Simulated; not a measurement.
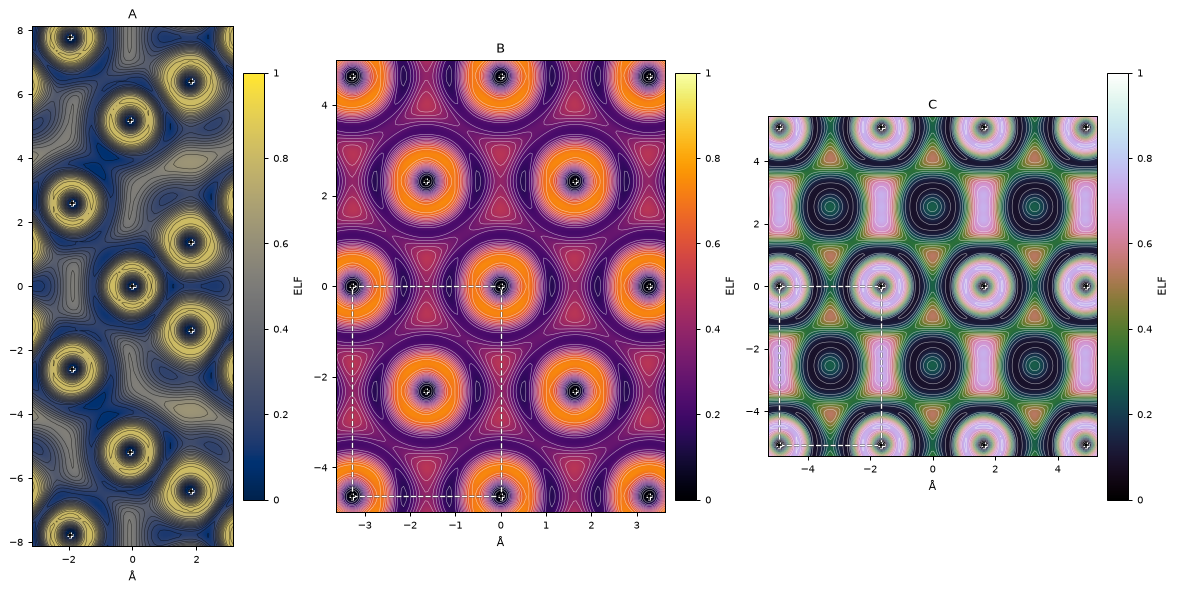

The electron localisation function of 3 systems, each on a plane through atoms (crosses mark nuclei in the plane).

Theory: DFT PBEsol, scalar-relativistic, plane waves, PAW.

System 1: Ta, the (011̄) plane of the conventional cell. Space group Im-3m; a cell that goes back to a database of computed crystals (as listed there, or changed since), not necessarily the ambient phase; computed without spin polarisation.

```
Ta
1.0
     3.28048    0.00000    0.00000
     0.00000    3.28048    0.00000
     0.00000    0.00000    3.28048
Ta
2
Direct
  0.00000 0.00000 0.00000
  0.50000 0.50000 0.50000
```

System 2: Sc, the (010) plane of the conventional cell. Space group P6₃/mmc.

System 3: Zr3N2, the (010) plane of the conventional cell. Space group R-3c; a cell that goes back to a database of computed crystals (as listed there, or changed since), not necessarily the ambient phase.

```yaml
crystal:
  lattice:
    - [5.59894, 0.00000, 0.00000]
    - [-2.79947, 4.84882, 0.00000]
    - [0.00000, 0.00000, 15.58101]
  atoms:
    - { symbol: Zr, position: [0.67499, 0.00000, 0.25000] }
    - { symbol: Zr, position: [0.34165, 0.33333, 0.58333] }
    - { symbol: Zr, position: [0.00832, 0.66667, 0.91667] }
    - { symbol: Zr, position: [0.32501, 0.32501, 0.25000] }
    - { symbol: Zr, position: [0.99168, 0.65835, 0.58333] }
    - { symbol: Zr, position: [0.65835, 0.99168, 0.91667] }
    - { symbol: Zr, position: [0.00000, 0.67499, 0.25000] }
    - { symbol: Zr, position: [0.66667, 0.00832, 0.58333] }
    - { symbol: Zr, position: [0.33333, 0.34165, 0.91667] }
    - { symbol: Zr, position: [0.66667, 0.65835, 0.08333] }
    - { symbol: Zr, position: [0.33333, 0.99168, 0.41667] }
    - { symbol: Zr, position: [0.00000, 0.32501, 0.75000] }
    - { symbol: Zr, position: [0.34165, 0.00832, 0.08333] }
    - { symbol: Zr, position: [0.00832, 0.34165, 0.41667] }
    - { symbol: Zr, position: [0.67499, 0.67499, 0.75000] }
    - { symbol: Zr, position: [0.99168, 0.33333, 0.08333] }
    - { symbol: Zr, position: [0.65835, 0.66667, 0.41667] }
    - { symbol: Zr, position: [0.32501, 0.00000, 0.75000] }
    - { symbol: N, position: [0.66667, 0.33333, 0.17200] }
    - { symbol: N, position: [0.33333, 0.66667, 0.50534] }
    - { symbol: N, position: [0.00000, 0.00000, 0.83867] }
    - { symbol: N, position: [0.33333, 0.66667, 0.32800] }
    - { symbol: N, position: [0.00000, 0.00000, 0.66133] }
    - { symbol: N, position: [0.66667, 0.33333, 0.99466] }
    - { symbol: N, position: [0.33333, 0.66667, 0.00534] }
    - { symbol: N, position: [0.00000, 0.00000, 0.33867] }
    - { symbol: N, position: [0.66667, 0.33333, 0.67200] }
    - { symbol: N, position: [0.00000, 0.00000, 0.16133] }
    - { symbol: N, position: [0.66667, 0.33333, 0.49466] }
    - { symbol: N, position: [0.33333, 0.66667, 0.82800] }
```

Q: Match each panel to its system.

A: Panel A is system 3, Zr3N2: the plane holds Zr and N. Zr–N (2.25 Å): the ELF peaks at about 0.80 in the valence shell of N, 0.6 Å from its nucleus, and drops to about 0.20 between the two atoms (no shared electron pair shows on this line). Panel B is system 1, Ta: the plane holds Ta. Ta–Ta (2.84 Å): the ELF is about 0.30 at the midpoint; no localised pair shows between them. Panel C is system 2, Sc: the plane holds Sc. Sc–Sc (3.28 Å): the ELF is about 0.30 at the midpoint; no shared electron pair shows on this line.

Cost: 3 timed runs behind this (PBEsol cell relaxation) took 6.6 s to 5.9 min of wall time each, on 1 to 4 threads of Arm Neoverse N1 or Intel Xeon Platinum 8259CL (Skylake/Cascade Lake). Launch command of the longest: `dft run input.yaml --threads 2 --pin off --max-ram 5120MiB --backend cpu --events-out ev --progress --plain --runs-dir out`. The hosts were shared, and the program was a development build.
